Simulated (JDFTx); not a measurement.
## A series of single points on Au

System: Au (1 atom in the cell).
Method: Kohn-Sham DFT of a periodic cell, PBEsol, PseudoDojo-SR-PBEsol-0.4.1-standard, no spin polarisation (JDFTx 1.7.0 (patched build)).

The 7 runs differ only in the geometry, by an even scaling of the cell at fixed fractional positions. The structure derives from an entry of the Crystallography Open Database.

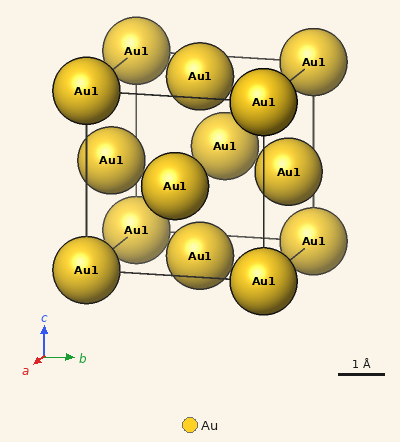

Figure 1. The structure of run 4 (spheres-only view of the cell 4 times as large as that of the calculation, set on its symmetry axes, seen slightly off an axis; atoms are numbered from 1 in the order of the input).

**Input of run 4**
```
lattice \
    0.0000000000     3.8455926636     3.8455926636 \
    3.8455926636     0.0000000000     3.8455926636 \
    3.8455926636     3.8455926636     0.0000000000
coords-type Lattice
ion Au     0.0000000000     0.0000000000     0.0000000000 1

ion-species pseudo/Au.upf
elec-cutoff 38
elec-ex-corr gga-PBEsol
kpoint-folding 11 11 11
elec-smearing Fermi 0.0018374661
elec-n-bands 15
electronic-SCF nIterations 100 energyDiffThreshold 1e-09
electronic-minimize nIterations 30 energyDiffThreshold 1e-7
forces-output-coords Cartesian

dump-name run.$VAR
dump End Ecomponents EigStats BandEigs Kpoints Forces Stress ElecDensity Dtot KEdensity
```

Command:
```bash
jdftx -c 1 -i Au.in -o Au.out
```

Lattice vectors (Å) and fractional positions of run 4:
```
   0.000000    2.035000    2.035000
   2.035000    0.000000    2.035000
   2.035000    2.035000    0.000000
Au  0.000000  0.000000  0.000000
```

Run 6 differs from it as follows:
```diff
-    0.0000000000     3.8455926636     3.8455926636 \
-    3.8455926636     0.0000000000     3.8455926636 \
-    3.8455926636     3.8455926636     0.0000000000
+    0.0000000000     3.8961983705     3.8961983705 \
+    3.8961983705     0.0000000000     3.8961983705 \
+    3.8961983705     3.8961983705     0.0000000000
```

**Results, with one run withheld**

| run | volume per atom (Å³) | free energy per atom, from the lowest run given (meV) | pressure (GPa) |
| --- | --- | --- | --- |
| 1 | 15.843 | 47.80 | 14.75 |
| 2 | 16.181 | 22.18 | 9.66 |
| 3 | 16.518 | 6.67 | 5.16 |
| 4 | 16.855 | 0.00 | 1.24 |
| 5 | 17.192 | 1.06 | −2.20 |
| 6 | 17.529 | ? | ? |
| 7 | 17.866 | 22.61 | −7.79 |

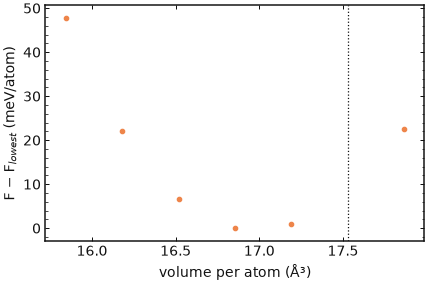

Figure 2. Free energy per atom of the runs given; the dotted line marks run 6.

Estimate the energy of run 6 from the others.

A cubic polynomial in V^(−2/3) (the Birch–Murnaghan form), fitted to the 6 runs given, misses them by at most 0.01 meV per atom. With x = V^(−2/3) − 0.15293 Å⁻², it reads F = 1.6761 + 2819.4 x + 9.3974e+05 x² + 5.0323e+06 x³ (meV per atom). At run 6 it gives 8.87 meV per atom, and the run itself gives 8.87. The slope of the fit gives a pressure −dF/dV of −5.19 GPa there, and the run prints −5.19 GPa. The fit has its minimum at 16.973 Å³ per atom, where V d²F/dV² gives 176 GPa: the bulk modulus at this level, since symmetry fixes the shape and the positions.

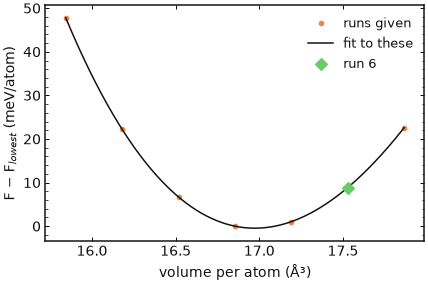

Figure 3. The fit and the withheld run.

**Some lines of the output (run 6)**
```
[...]
unit cell volume = 118.291
     Etot =     -137.9620214610187929
        F =     -137.9620606907042770
	HOMO-LUMO gap: +0.010172
	Optical gap  : +0.075371 at state 34 ( [ +0.000000 +0.454545 +0.454545 ] spin 0 )
```

Notes: Spin–orbit coupling is left out, which matters for Au.

Cost: 7 timed runs behind this (PBEsol equation of state) needed 17 to 25 s of wall time each (median 21 s), on one thread of Intel Xeon Platinum 8375C (Ice Lake). The hosts were shared with other jobs.
